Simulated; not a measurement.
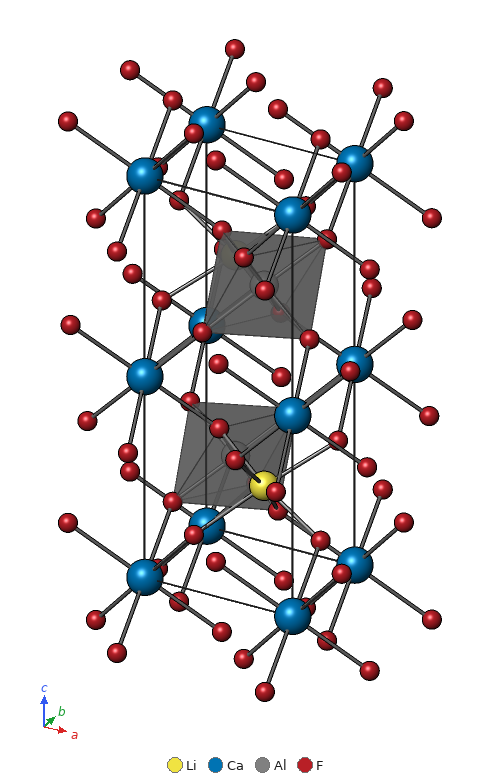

The figure gives a polyhedral picture of the atoms, viewed slightly off an axis. The unit cell is drawn as a box. Some neighbours outside the box are added.

LiCaAlF₆, a = 5.08 Å, b = 5.08 Å, c = 9.75 Å, α = 90.00°, β = 90.00°, γ = 120.00°.

Method used: unnamed code, DFT PBE, scalar-relativistic, plane waves, PAW. It ran with a 420 eV plane-wave basis, k-points about 0.48 Å⁻¹ apart, Gaussian smearing of 0.02 eV, no spin polarisation.

**How large a gap does the method give, if there is one?**

An insulator at this level, with a gap of 7.85 eV on the k-mesh (the true edges may lie between mesh points, so the gap can be somewhat smaller).

The model was built from a structure listed in the Materials Project. The atoms were relaxed in a fixed cell with DFT PBE, scalar-relativistic, plane waves, PAW.

A run of the PBE relaxation behind this (18 atoms in its input) needed 16 s of wall time on 8 threads of Arm Neoverse V1, with a peak memory of 0.89 GiB. The host was shared, so the time is rough. The program was a development build.
